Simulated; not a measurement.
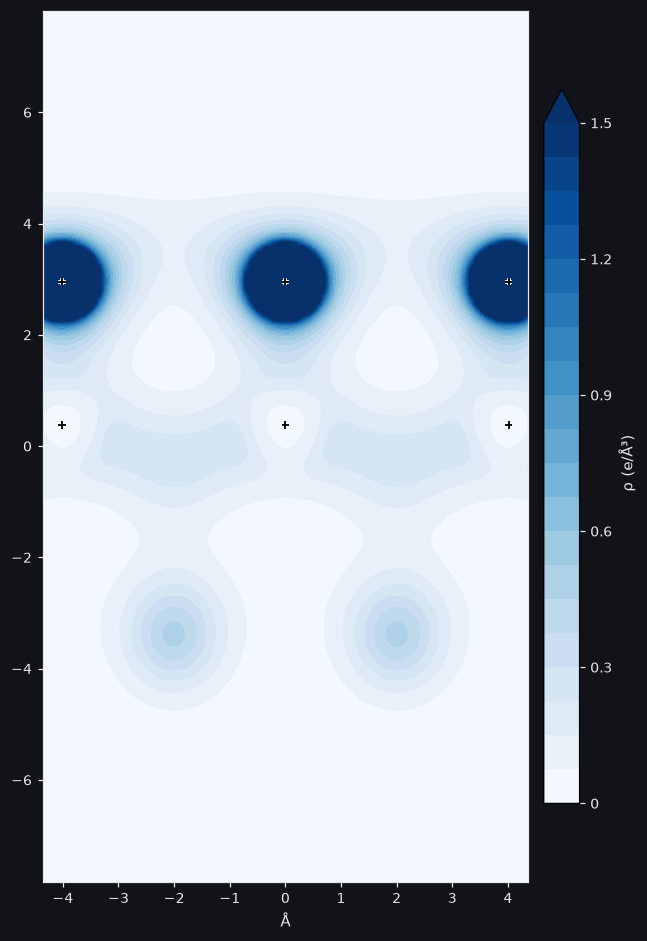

The valence charge density (pseudo) on a plane through atoms (crosses mark nuclei in the plane).

Computed with DFT PBEsol, scalar-relativistic, plane waves, PAW.

Candidates:
A. AlAs (slab), a = 4.01 Å, b = 4.01 Å, c = 24.37 Å, α = 90.00°, β = 90.00°, γ = 120.00°. Relaxed with some atoms held in place (force components of up to 0.8 eV/Å remain on those).
B. Al$_{3}$As$_{3}$C (slab), a = 4.01 Å, b = 4.01 Å, c = 26.37 Å, α = 90.00°, β = 90.00°, γ = 120.00°. Relaxed with some atoms held in place (force components of up to 0.6 eV/Å remain on those); the program warned that a starting moment wasn't kept; spin-polarised.

Which candidate gave the map?

Candidate A: AlAs on the (010) plane of the calculation cell, a cut from vacuum to vacuum, which holds Al and As. Al–As (2.58 Å): ρ is about 0.36 e/Å³ halfway.

Of two timed runs behind this (PBEsol relaxation), the shorter took 37 s of wall time and the longer 5.8 min, on 2 threads of Intel Xeon 6975P-C (Granite Rapids) or Intel Xeon Platinum 8259CL (Skylake/Cascade Lake). Shared hosts; development build.
